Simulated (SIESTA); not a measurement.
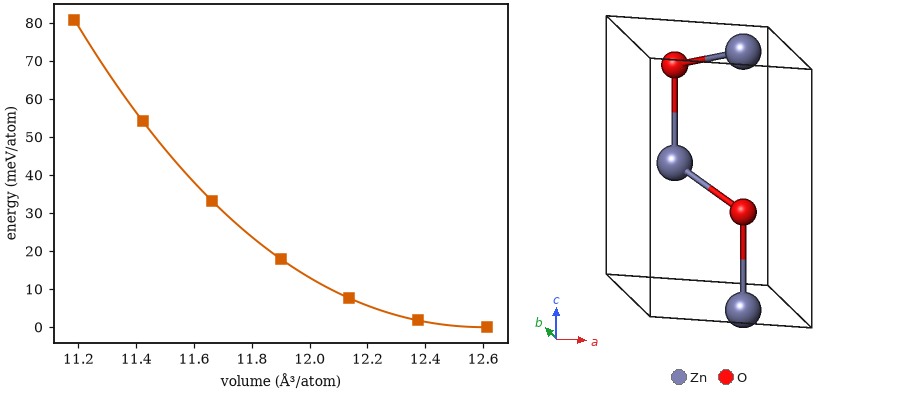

Plotted: energy against volume for ZnO, space group P6_3mc (No. 186). The conventional cell is drawn beside the plot.

The given structure:
```yaml
crystal:
  lattice:
    - [3.24931, 0.00000, 0.00000]
    - [-1.62465, 2.81398, 0.00000]
    - [0.00000, 0.00000, 5.20571]
  atoms:
    - { symbol: Zn, position: [0.66667, 0.33333, 0.00000] }
    - { symbol: Zn, position: [0.33333, 0.66667, 0.50000] }
    - { symbol: O, position: [0.33333, 0.66667, 0.87901] }
    - { symbol: O, position: [0.66667, 0.33333, 0.37901] }
```

Method: DFT in numerical atomic orbitals with pseudopotentials, no spin polarisation; energies at scaled volumes of the given cell, shape and fractions fixed, counted from the fit's minimum, third-order Birch-Murnaghan fit (SIESTA 5.4.2). Level: APBE.

k mesh 9×9×5; occupations Fermi–Dirac; smearing width 0.05 eV; potentials PseudoDojo 0.4 standard NC; program settings basis DZP, mesh cutoff 800 Ry.

This calculation gives: equilibrium volume 12.61 Å³/atom and bulk modulus 132 GPa.

Now the level changes from APBE to SOGGA. Predict the effect.

The equilibrium volume falls from 12.61 to 11.86 Å³/atom (−5.9 %) and the bulk modulus rises from 132 to 151 GPa (+14 %).

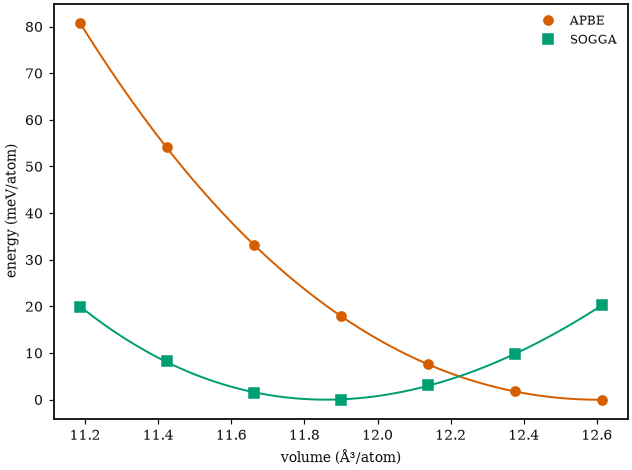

The two results together.

For APBE, limits of the calculation: the fit and the printed pressures may not fully agree, or the minimum may lie near the end of the range; short basis over semicore shells; valence orbitals made in semicore potential; the atomic fractions, and in a volume scan the shape, are frozen while scaling, which makes layered, chain and framework solids too stiff.

For SOGGA, limits of the calculation: short basis over semicore shells; valence orbitals made in semicore potential; the atomic fractions, and in a volume scan the shape, are frozen while scaling, which makes layered, chain and framework solids too stiff.

V0 and the bulk modulus come from third-order Birch–Murnaghan fits.

Wall time of the runs with 4 atoms in the input: APBE single point (7 runs), 31 to 40 s each; SOGGA equation of state, 3 min; APBE equation of state, 3.9 min. They ran on one thread of Arm Neoverse V2. The times give a sense of scale, and aren't a controlled comparison. The hosts were shared with other jobs, which can slow a run.
